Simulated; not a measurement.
Consider Ga₁₅PbO₂₄ (cell charge −1, with a compensating background) (cell with a defect).

Input

```
crystal:
  lattice:
    - [-4.758272212, -1.5236597458, -5.647789082]
    - [-6.1387136056, 4.5709792375, -0.0036362686]
    - [1.3804413936, 6.0946389833, -5.6441528134]
  atoms:
    - { symbol: Pb, position: [0.6336291797, 0.6735412099, 0.6527842553] }
    - { symbol: Ga, position: [0.9100314387, 0.4117253362, 0.4079559608] }
    - { symbol: Ga, position: [0.1535407904, 0.1635668826, 0.1644451092] }
    - { symbol: Ga, position: [0.3956185431, 0.9181949256, 0.9222102334] }
    - { symbol: Ga, position: [0.6011373162, 0.0851306432, 0.0868553193] }
    - { symbol: Ga, position: [0.8474712407, 0.8344354586, 0.8408898173] }
    - { symbol: Ga, position: [0.1045712829, 0.5841178564, 0.5863534196] }
    - { symbol: Ga, position: [0.350432202, 0.3299397137, 0.3370777474] }
    - { symbol: Ga, position: [0.4636377077, 0.7128697312, 0.3212763401] }
    - { symbol: Ga, position: [0.7178124746, 0.4640783547, 0.0826212426] }
    - { symbol: Ga, position: [0.9694379473, 0.2138533684, 0.831490637] }
    - { symbol: Ga, position: [0.2023982536, 0.9730202908, 0.5809873192] }
    - { symbol: Ga, position: [0.7902849819, 0.041566136, 0.4157393109] }
    - { symbol: Ga, position: [0.0340545754, 0.7831899343, 0.1716254652] }
    - { symbol: Ga, position: [0.2685437393, 0.5264166345, 0.9314137457] }
    - { symbol: Ga, position: [0.5296609071, 0.2675375133, 0.6722417801] }
    - { symbol: O, position: [0.4817362395, 0.4643811279, 0.7732662937] }
    - { symbol: O, position: [0.7463516723, 0.2484030872, 0.5051512537] }
    - { symbol: O, position: [0.0076293221, 0.988462717, 0.2568447971] }
    - { symbol: O, position: [0.2468361987, 0.741123997, 0.0030889761] }
    - { symbol: O, position: [0.751558763, 0.2602727008, 0.9932051549] }
    - { symbol: O, position: [0.9932323639, 0.008946424, 0.7480615465] }
    - { symbol: O, position: [0.2687405098, 0.7506019634, 0.5040462668] }
    - { symbol: O, position: [0.4971808345, 0.5037510329, 0.2408632396] }
    - { symbol: O, position: [0.4081880728, 0.9370295782, 0.1525020576] }
    - { symbol: O, position: [0.6550040344, 0.6933165379, 0.9180779601] }
    - { symbol: O, position: [0.9311898448, 0.4215259619, 0.6430658163] }
    - { symbol: O, position: [0.1595013584, 0.1837191109, 0.3990362854] }
    - { symbol: O, position: [0.8608293829, 0.8250266574, 0.5934338622] }
    - { symbol: O, position: [0.0939337855, 0.565168431, 0.3473450658] }
    - { symbol: O, position: [0.3397340807, 0.3094798521, 0.1061017773] }
    - { symbol: O, position: [0.5905386669, 0.0589988436, 0.8532863774] }
    - { symbol: O, position: [0.0615608242, 0.5947952877, 0.8229147143] }
    - { symbol: O, position: [0.3222704836, 0.3514527141, 0.5629565304] }
    - { symbol: O, position: [0.575384686, 0.0937313325, 0.3212147713] }
    - { symbol: O, position: [0.8236179781, 0.8544129381, 0.068551301] }
    - { symbol: O, position: [0.1786953781, 0.1568535064, 0.9335833006] }
    - { symbol: O, position: [0.4010200365, 0.9512542309, 0.6837285758] }
    - { symbol: O, position: [0.698107602, 0.6548930844, 0.3868062712] }
    - { symbol: O, position: [0.9348953008, 0.3992148934, 0.1769001016] }
  host:
    lattice:
      - [6.1387136056, -1.5236597458, 0.0036362686]
      - [6.1387136056, 1.5236597458, 0.0036362686]
      - [-1.3804413936, 0.0, 5.6441528134]
    atoms:
      - { symbol: Ga, position: [0.3412681378, 0.3412681378, 0.6854239181] }
      - { symbol: Ga, position: [0.6587318622, 0.6587318622, 0.3145760819] }
      - { symbol: Ga, position: [0.9094817609, 0.9094817609, 0.2046052577] }
      - { symbol: Ga, position: [0.0905182391, 0.0905182391, 0.7953947423] }
      - { symbol: O, position: [0.5037661201, 0.5037661201, 0.7440673647] }
      - { symbol: O, position: [0.4962338799, 0.4962338799, 0.2559326353] }
      - { symbol: O, position: [0.826778932, 0.826778932, 0.4372302488] }
      - { symbol: O, position: [0.173221068, 0.173221068, 0.5627697512] }
      - { symbol: O, position: [0.1652737762, 0.1652737762, 0.1095892123] }
      - { symbol: O, position: [0.8347262238, 0.8347262238, 0.8904107877] }
total_charge: -1
basis:
  ecutwfc: 420
  xc_grid: 2
kpoints:
  mp_grid: { grid: [2, 2, 2], shift: [0.5, 0.5, 0.5] }
hamiltonian:
  xc: pbesol
scf:
  occupations: { method: gaussian, width: 0.02 }
output:
  forces: true
  stress: false
  eigenvalues: true
  charged_corrections:
    defect_position: [0.65133694, 0.66612679, 0.66323914]
    epsilon:
      - [11.0639, 0.0, -0.7599]
      - [0.0, 10.9229, 0.0]
      - [-0.7599, 0.0, 13.5993]
  write_density: true
  write_potential: true
  elf: true
  volumetric_format: npy
relax:
  adjacent_minimum: "off"
  f_tol: 0.03
  max_steps: 40
```

Launched as:

```sh
dft run input.yaml --threads 8 --pin off --max-ram 16384MiB --backend cpu --events-out ev --progress --plain --runs-dir out
```

The fields are those of the run's last geometry, not of the input's.

The calculation used an electronic-structure code, DFT PBEsol, scalar-relativistic, plane waves, PAW.

What can the converged valence pseudo-density and electron localisation function tell about the bonding?

Answer. Ga–O (1.91 Å): ρ at the midpoint is about 0.73 e/Å³; the ELF peaks at about 0.85 in the valence shell of O, 0.6 Å from its nucleus, and is about 0.35 at the midpoint.
Ga–O (1.95 Å): ρ is about 0.68 e/Å³ halfway; the ELF peaks at about 0.85 in the valence shell of O, 0.6 Å from its nucleus, and is about 0.35 at the midpoint.

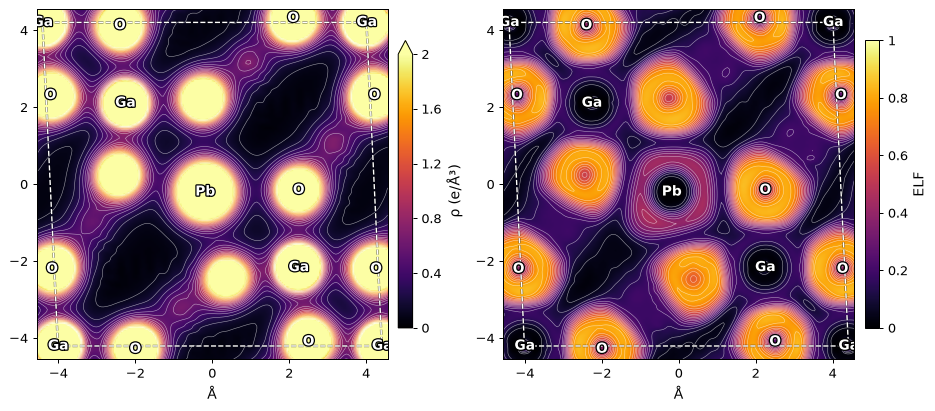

Computed valence pseudo-density and electron localisation function on the (110) plane of the calculation cell, in this order. Atoms just off the plane (Ga, 0.8 Å away and O, 0.3 Å away) can leave unmarked features too.

In a PAW calculation such maps are meaningful between the atoms, not at the nuclei.

Cost: the PBEsol relaxation behind this (40 atoms in its input) needed 67 s of wall time on 8 threads of Arm Neoverse V2, with a peak memory of 2.1 GiB. The machine was shared, so the time is rough. The program was a development build.
